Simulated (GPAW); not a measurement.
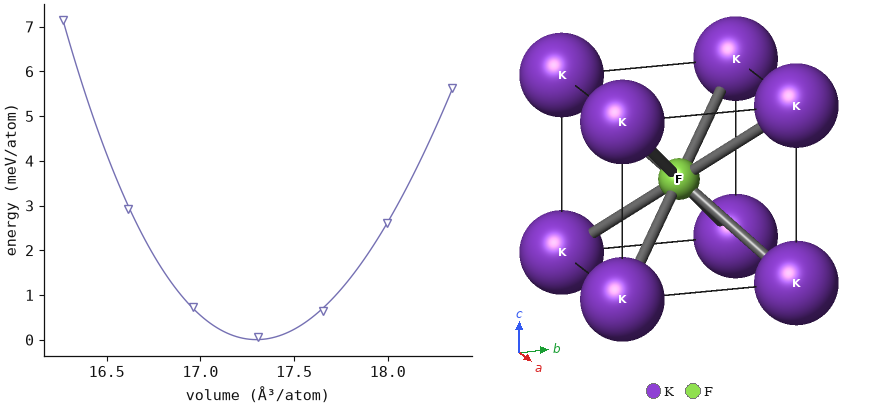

The picture above shows the energy against volume for KF, space group Pm-3m (No. 221). The conventional cell is drawn beside the plot.

Cell as given: a = 3.259 Å, b = 3.259 Å, c = 3.259 Å, α = 90.00°, β = 90.00°, γ = 90.00°; 2 atoms.

Calculation (GPAW 26.7.0): PAW DFT in plane waves, on a grid or in atomic orbitals, no spin polarisation; energies at scaled volumes of the given cell, shape and fractions fixed, counted from the fit's minimum, third-order Birch-Murnaghan fit. Level: PBE.

- k mesh: 8×8×8
- occupations: Fermi–Dirac
- smearing width: 0.05 eV
- potentials: GPAW PAW data sets (gpaw data 1.2.1)
- wave cutoff: 800 eV
- program settings: basis pw

This calculation gives: equilibrium volume 17.30 Å³/atom and bulk modulus 32.4 GPa.

Now F is replaced by I on all its sites, which gives KI in the same structure. The second calculation uses wave cutoff 600 eV and k mesh 6×6×6. How do these quantities change?

The equilibrium volume rises from 17.30 to 40.92 Å³/atom (+137 %) and the bulk modulus falls from 32.4 to 12.4 GPa (−62 %).

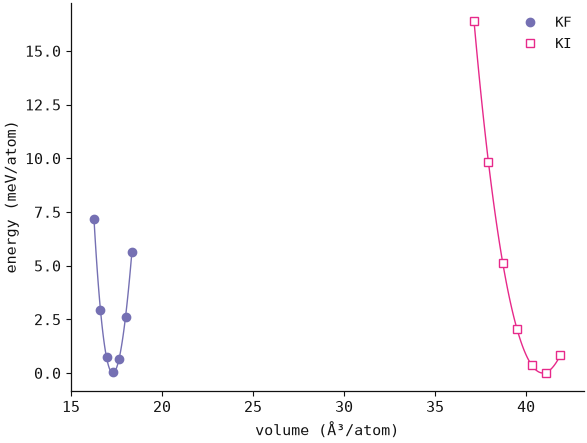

The two results together.

V0 and the bulk modulus come from third-order Birch–Murnaghan fits.

Run times: of two timed runs behind this (PBE equation of state; inputs of 2 atoms), the shorter took 76 s of wall time and the longer 77 s, on one thread of Arm Neoverse V1 or Intel Xeon Platinum 8559C (Emerald Rapids). The hosts were shared, so the times are rough.
